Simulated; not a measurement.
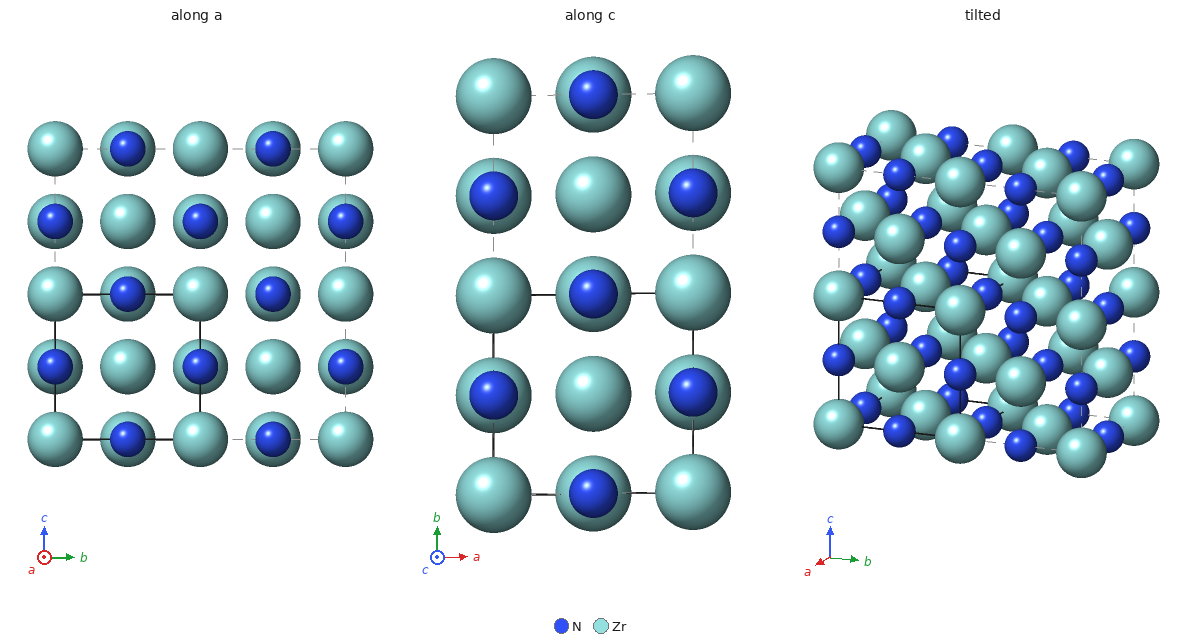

Drawn in the spheres-only manner and seen along the a axis, along the c axis and slightly off an axis. Shown are 1×2×2 repeats of the drawn cell (a repeat of the simulation cell), one of them outlined in solid lines. Cell: a = 4.595 Å, b = 4.595 Å, c = 4.595 Å, α = 90.00°, β = 90.00°, γ = 89.14°.

The material is ZrN. Strictly the space group is Immm (No. 71, within 0.01 Å). It is a distorted form of a face-centred cubic structure, space group Fm-3m (No. 225) within 0.25 Å: rock salt (NaCl type). It has 8 atoms to the cell (4 Zr, 4 N). Each N has six Zr in an octahedral arrangement at about 2.3 Å. Each Zr atom is coordinated by six N in an octahedral arrangement at about 2.3 Å. Some metal-metal contacts may not be counted.

Its origin is a structure as deposited in the Crystallography Open Database. The cell was then strained or its atoms displaced on purpose. The program was used for an electronic-structure calculation on it.

Timing: the PBE single point behind this (2 atoms in its input) took 18 s of wall time on one thread of AMD EPYC 7R13 (Zen 3), with a peak memory of 0.78 GiB. The host was shared, so the time is rough. The program was a development build.
